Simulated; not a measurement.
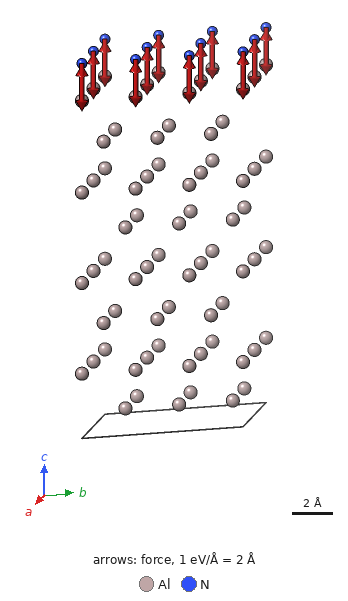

Starting geometry of a slab of composition Al₈N (cut from the P6_3/mmc phase) with the computed forces as red arrows. A ball-and-stick model of the 2 × 3 repeat of the cell, outlined in the plane, without the vacuum, seen slightly off an axis.

Case: N put at a top Al site. The slab is the (0 0 1) face of Al with N on it. 4 atoms are held fixed.

Level of theory: DFT PBEsol, scalar-relativistic, plane waves, PAW. Settings: plane-wave cutoff 420 eV; k-point mesh 12 × 12 × 1; occupations gaussian; smearing width 0.1 eV; no spin polarisation; dipole correction; atoms relaxed in a fixed cell; force threshold 0.03 eV/Å; at most 70 steps.

Is this structure relaxed? If not, where do the atoms go?

It isn't relaxed: the largest force vector, on the N atom, is 1.24 eV/Å. The final displacements have little in common with the starting forces (cosine between the two patterns 0.24). The atom that moves furthest is the N atom (0.35 Å along the normal (−c)). By element the largest moves are N 0.35 Å, Al 0.26 Å. The cell stays as it was. Some distances before and after: Al–N 1.920 → 1.827 Å. The energy falls by 94.5 meV per cell of the calculation in 3 accepted moves (4 points after the start). Largest force component left free by the constraints: 1.2 eV/Å at the start, 0.015 eV/Å at the end. 1 step only repeated the SCF at the same geometry. The run took 25 s on 1 thread of AMD EPYC 9R45 96-Core Processor (Zen 5), on a shared host, peak memory 0.51 GiB.

Limits of the set-up: the cell has an odd number of electrons but was run without spin polarisation; the periodic images lie only 2.8 Å apart, so the values are limited by the cell's size.
